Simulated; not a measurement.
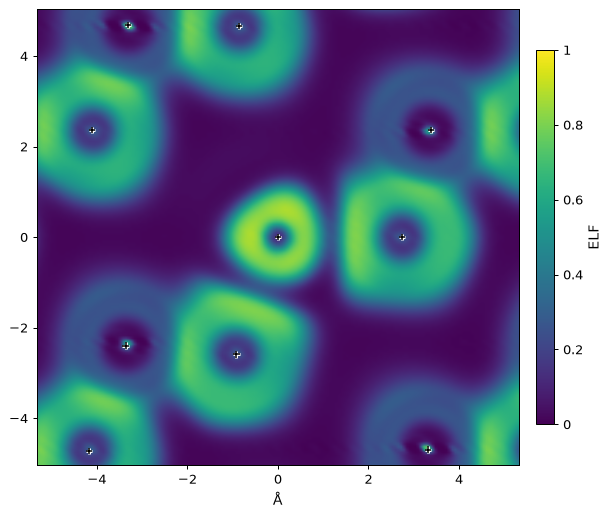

The ELF on a plane through atoms (crosses mark nuclei in the plane).

These are results of an electronic-structure code, DFT PBE, scalar-relativistic, plane waves, PAW, not measurements.

Candidates:
A. Ga$_{2}$O$_{3}$, a = 12.45 Å, b = 3.08 Å, c = 5.88 Å, α = 90.00°, β = 103.70°, γ = 90.00°. Space group C2/m; a cell that goes back to a database of computed crystals (as listed there, or changed since), not necessarily the ambient phase.
B. LuGa$_{15}$O$_{24}$ (cell with a defect), a = 7.64 Å, b = 7.76 Å, c = 8.52 Å, α = 72.52°, β = 75.43°, γ = 67.19°. 
C. GdGa$_{15}$As$_{16}$ (cell with a defect), a = 9.95 Å, b = 9.95 Å, c = 9.95 Å, α = 109.47°, β = 109.47°, γ = 109.47°. Spin-polarised.

Question: Which candidate gave the map?

Answer: Candidate C: GdGa$_{15}$As$_{16}$ on the (11̄0) plane of the calculation cell, which holds Gd, Ga and As. Ga–As (2.46 Å): the ELF is about 0.70 at the midpoint. Gd–As (2.75 Å): the ELF is about 0.45 at the midpoint.

Wall time of the runs: PBE cell relaxation (10 atoms), 30 s; PBE relaxation (2 runs, 32 to 40 atoms), 79 s to 3.4 min each. They ran on 8 threads of Arm Neoverse V2. The times give a sense of scale, and aren't a controlled comparison. The hosts were shared, and the program was a development build.
